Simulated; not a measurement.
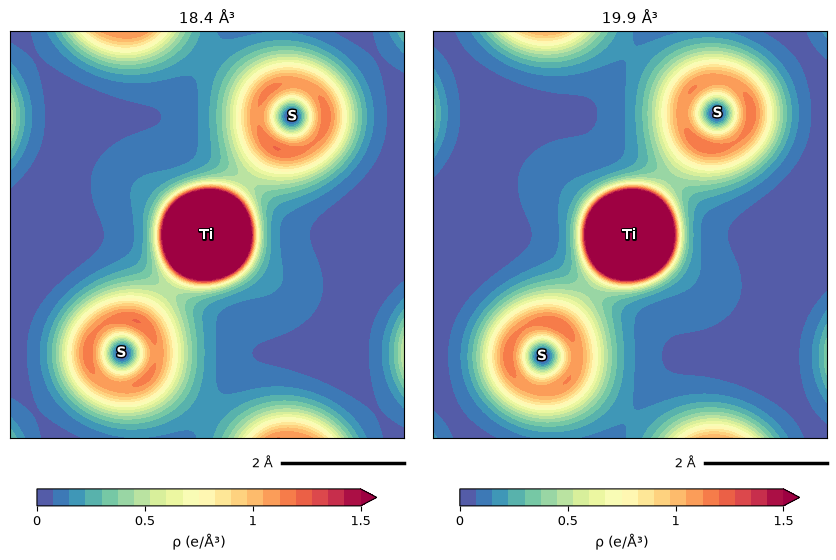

TiS2. The valence pseudo-density of cells scaled evenly to different volumes (given per atom above each panel), on the (110) plane of each (indices in the axes of the cell below), at one length scale and on one colour scale.

Method: Kohn-Sham DFT of a periodic cell, PBEsol, built-in PAW.

Core electrons are frozen (PAW), and the valence fields are smoothed inside the atomic spheres.

The largest cell:

```cif
data_structure
_symmetry_space_group_name_H-M 'P 1'
_symmetry_Int_Tables_number 1
_cell_length_a 3.4569
_cell_length_b 3.4569
_cell_length_c 5.7699
_cell_angle_alpha 90.000
_cell_angle_beta 90.000
_cell_angle_gamma 120.000
_cell_volume 59.71
loop_
_atom_site_label
_atom_site_type_symbol
_atom_site_fract_x
_atom_site_fract_y
_atom_site_fract_z
_atom_site_occupancy
Ti1 Ti 0.00000 0.00000 0.00000 1
S1 S 0.66667 0.33333 0.75000 1
S2 S 0.33333 0.66667 0.25000 1
```

| volume (Å³/atom) | Ti–S contact in the plane (Å) | ρ at its midpoint (e/Å³) | pressure (GPa) | 
| --- | --- | --- | --- |
| 18.37 | 2.398 | 0.495 | 0.4 | 
| 19.52 | 2.447 | ? | ? | 
| 19.90 | 2.463 | 0.448 | −6.8 | 

Q: Estimate the missing row, and compare with the calculation.

A: Over the known rows ln ρ falls by 1.53 per Å of Ti–S distance (the line through the two), which gives 0.459 e/Å³ at 2.447 Å; the calculation gives 0.459 e/Å³. For the pressure, a straight line in volume between the neighbouring rows gives −5.0 GPa; the calculation gives −5.3.

Run times: 3 timed runs behind this (PBEsol single point; inputs of 3 atoms) needed 3.1 to 3.5 s of wall time each, on one thread of Intel Xeon at 2.3 GHz. Launch command: `dft run input.yaml --threads 1 --pin off --max-ram 3584MiB --backend cpu --events-out ev --progress --plain --runs-dir out`. The hosts were shared, so the times are rough. The program was a development build.
